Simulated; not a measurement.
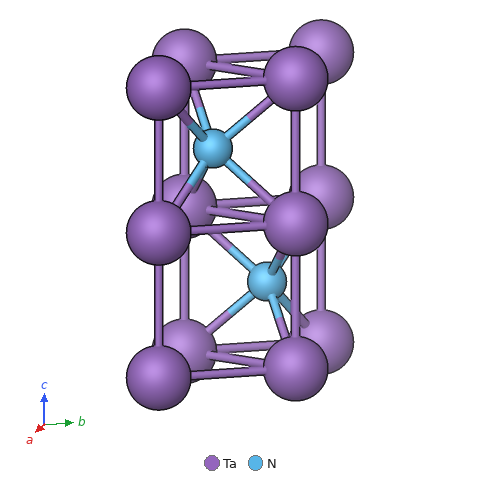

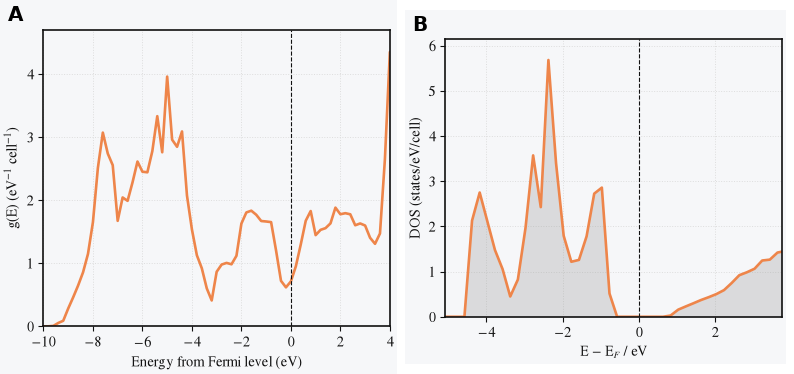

The first picture shows a structure, the second two computed total densities of states of different materials (energies from the Fermi level, put mid-gap where there is a gap). The structure was calculated with DFT, r2SCAN, all-electron LAPW, scalar-relativistic, no spin polarisation.

> Which plot belongs to the structure shown?

A. The structure is TaN, space group P6_3/mmc, 4 atoms in the cell, and the calculation gives a metal. The other plot: B is SrC2, space group I4/mmm (No. 139), 3 atoms in the cell (LDA, gap 1.5 eV).

Of two timed runs behind this (inputs of 3 to 4 atoms), the shorter needed 72 s of wall time and the longer 1.8 min, on one thread (processor not recorded). The program was a development build.
